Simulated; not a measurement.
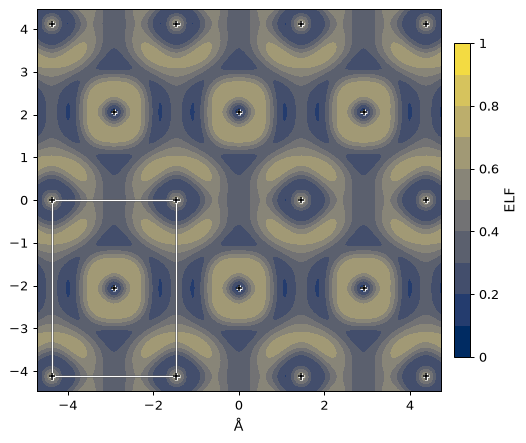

The electron localisation function on a plane through atoms (crosses mark nuclei in the plane).

Method: DFT PBE, scalar-relativistic, plane waves, PAW.

Candidates:
A. Cu$_{3}$Pd, a = 3.72 Å, b = 3.72 Å, c = 3.72 Å, α = 90.00°, β = 90.00°, γ = 90.00°. Space group Pm-3m; computed without spin polarisation.
B. Cu$_{3}$Pt, a = 3.73 Å, b = 3.73 Å, c = 3.73 Å, α = 90.00°, β = 90.00°, γ = 90.00°. Space group Pm-3m; computed without spin polarisation.
C. SiRu, a = 2.92 Å, b = 2.92 Å, c = 2.92 Å, α = 90.00°, β = 90.00°, γ = 90.00°. Space group Pm-3m; a cell that goes back to a database of computed crystals (as listed there, or changed since), not necessarily the ambient phase; computed pressure about 5 GPa in this cell; computed without spin polarisation.

Question: Which system is this?

Answer: Candidate C: SiRu on the (11̄0) plane of the conventional cell, which holds Si and Ru. Si–Ru (2.53 Å): the ELF peaks at about 0.65 in the valence shell of Si, 0.9 Å from its nucleus, and is about 0.40 at the midpoint.

Wall-clock times: PBE single point (2 runs, 2 to 4 atoms), 2.6 to 45 s each on one thread (processor not recorded); PBE cell relaxation (4 atoms), 38 s on one thread of Intel Xeon Platinum 8488C (Sapphire Rapids). This isn't a like-for-like benchmark. Some hosts were shared with other jobs. The program was a development build.
